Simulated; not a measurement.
System: N on a slab of content Al₃Ni₄.

Starting cell:
```yaml
crystal:
  lattice:
    - [2.86220, 0.00000, 0.00000]
    - [0.00000, 2.86220, 0.00000]
    - [0.00000, 0.00000, 25.58650]
  atoms:
    - { symbol: Ni, position: [0.50000, 0.50000, 0.33221] }
    - { symbol: Al, position: [0.00000, 0.00000, 0.38814] }
    - { symbol: Ni, position: [0.50000, 0.50000, 0.44407] }
    - { symbol: Al, position: [0.00000, 0.00000, 0.49966] }
    - { symbol: Ni, position: [0.50000, 0.50000, 0.55420] }
    - { symbol: Al, position: [0.00000, 0.00000, 0.61325] }
    - { symbol: Ni, position: [0.50000, 0.50000, 0.66322] }
```

Computed with an electronic-structure code: adsorption at several starting sites on a slab cut from the named crystal, one adsorbate a surface cell, the lower planes held, the adsorption energy counts from the clean slab and the free, spin-polarised adsorbate, negative where bound, plane waves with PAW datasets, Γ-centred k mesh. Level: PBEsol, no spin polarisation.

- crystal formula: AlNi
- crystal space group number: 221
- Miller index h: 1
- Miller index k: 0
- Miller index l: 0
- top plane: Ni
- bottom plane: Ni
- planes: 7
- surface cell: (1, 1)
- slab thickness as cut: 8.59 Å
- vacuum: 17 Å
- surface area: 8.192 Å²
- wave cutoff: 420 eV
- k mesh: 10×10×1
- occupations: Gaussian
- smearing width: 0.1 eV
- boundary: dipole corrected
- adsorbate: N

Sites are named by a rule of distances and placed in fractions of the cell vectors a and b; the slab's top layers relax too; key: 1 = top site at (0.50, 0.50); 2 = bridge site at (0.00, 0.50); 3 = hollow over site at (0.00, 0.00).

Describe the result: the adsorption energy of each starting site.

Among these starts the lowest is no. 3, at −5.394 eV; the next, no. 2, is 1.296 eV higher.

| starting site | adsorption energy (eV) | height over highest slab atom (Å) | dipole change (e Å) |
| --- | --- | --- | --- |
| no. 1 | −2.546 | 1.618 | −0.117 |
| no. 2 | −4.098 | 0.908 | −0.081 |
| no. 3 | −5.394 | −0.182 | −0.009 |

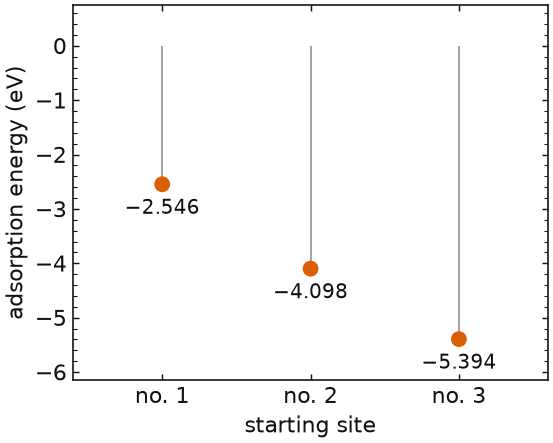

Note: no spin polarisation, a magnetic state may lie lower; xc potential rough in thin density.

Cost: 4 timed runs behind this (PBEsol relaxation; inputs of 7 to 8 atoms) took 57 s to 1.9 min of wall time each, on 2 threads of Intel Xeon Platinum 8488C (Sapphire Rapids). Launch command: `dft run input.yaml --threads 2 --pin off --max-ram 5120MiB --backend cpu --events-out ev --progress --plain --runs-dir out`. The hosts were shared, so the times are rough. The program was a development build.
